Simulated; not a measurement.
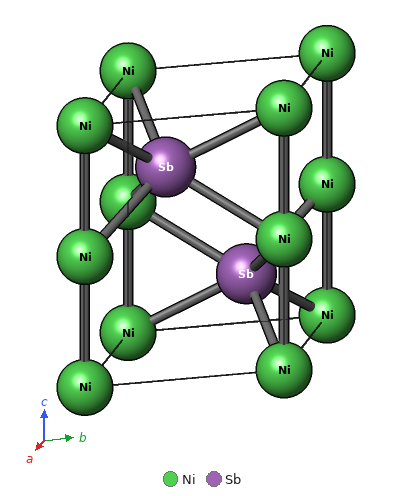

Shown here is a ball-and-stick view of the crystal, taken slightly off an axis. One conventional unit cell is framed, with atoms on its boundary repeated. Cell: a = 3.98 Å, b = 3.98 Å, c = 5.16 Å, α = 90.00°, β = 90.00°, γ = 120.00°.

It goes back to a structure as deposited in the Crystallography Open Database. Earlier steps of the study, as a rule a relaxation of our own, may have changed the cell and positions, so they can lie some per cent off the listed ones. It was the input of a calculation with the program.

Q: Summary of the structure:

A: Formula: NiSb. It is primitive hexagonal, space group P6_3/mmc (No. 194). Prototype: nickel arsenide (NiAs) type. Counting shared atoms by their share gives 2 Ni, 2 Sb, or 4 atoms. Ni bonds to six Sb and two Ni in a distorted cubic arrangement (about 2.6 Å to Sb, 2.6 Å to Ni). Each Sb has six Ni at about 2.6 Å. The bonds build a three-dimensional framework.

The numbers come from DFT LDA, scalar-relativistic, plane waves, PAW, using plane waves up to 420 eV, k-points on a 12×12×8 grid, Gaussian smearing of 0.1 eV, no spin polarisation (a spin-restricted run, not always the ground state).

Q: What does the calculation say: metal or gapped?

A: No gap: in this calculation bands cross the Fermi level.

Q: What net charge does each kind of atom have (Bader)?

A: Ni -0.25 e; Sb +0.25 e.

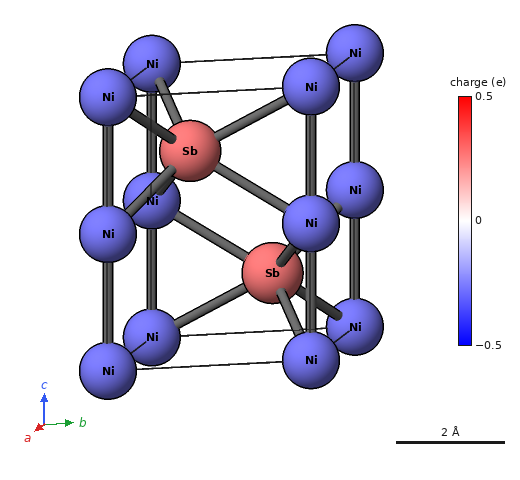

The atoms coloured by those charges. The run's cell of 4 atoms is drawn.

Q: Is the structure in equilibrium?

A: No. All forces vanish to within 0.01 eV/Å. The pressure is -8.7 GPa, so the cell would contract.

Timing: the LDA single point behind this (4 atoms in its input) needed 67 s on one thread of Arm Neoverse V2, with a peak memory of 0.66 GiB. Launch command: `dft run input.yaml --threads 1 --pin off --max-ram 2560MiB --backend cpu --events-out ev --progress --plain --runs-dir out`. The host was shared, and the program was a development build.
